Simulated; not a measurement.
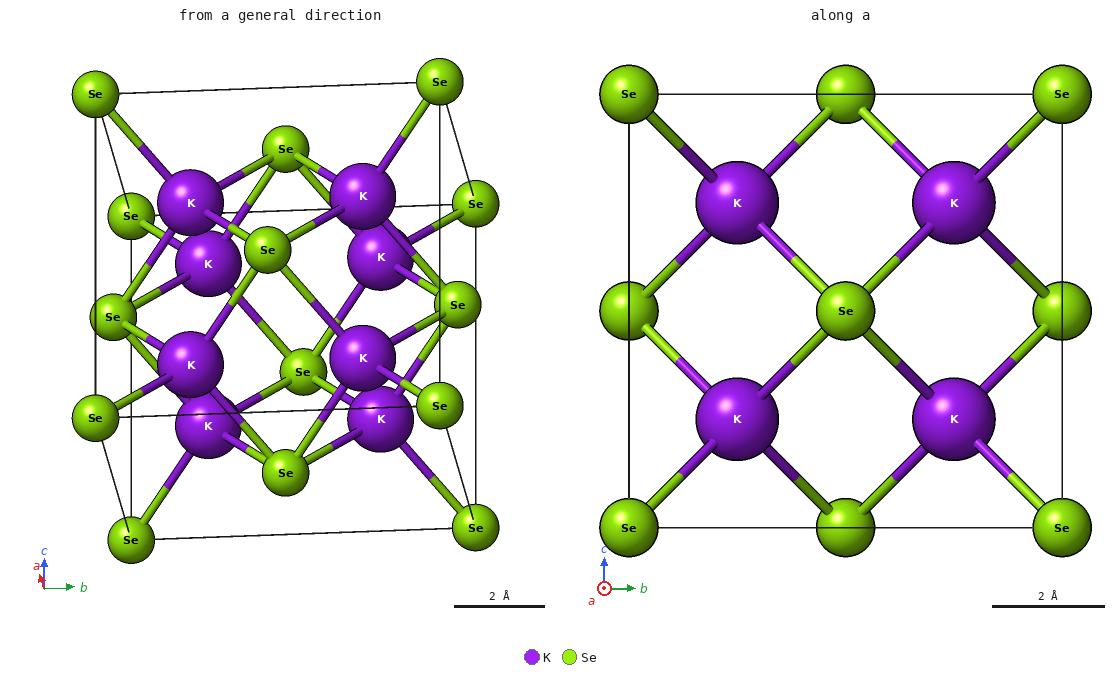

Structure drawing (ball-and-stick), viewed from a general direction and along the a axis. The parallelepiped is the conventional unit cell.

The bonds drawn are K–Se up to 4.20 Å (cut-off distances).

### Read off the composition.

K2Se. The cell holds 8 K, 4 Se, counting shared atoms by their share.

### Which textbook structure type do you recognise?

Antifluorite.

### Describe the environment of the K atoms.

Four Se in a tetrahedral arrangement at about 3.4 Å.

The cell started as a structure listed in the Materials Project, with elements exchanged, so it need not be a known form of the compound. Earlier steps of the study may have refined or changed the cell and positions. It was the input of a calculation with the program.

The run behind this (6 atoms in its input, 2 SCF iterations) took 30 s of wall time on one thread of Intel Xeon 6975P-C (Granite Rapids), with a peak memory of 0.58 GiB. The host was shared with other jobs. The program was a development build.
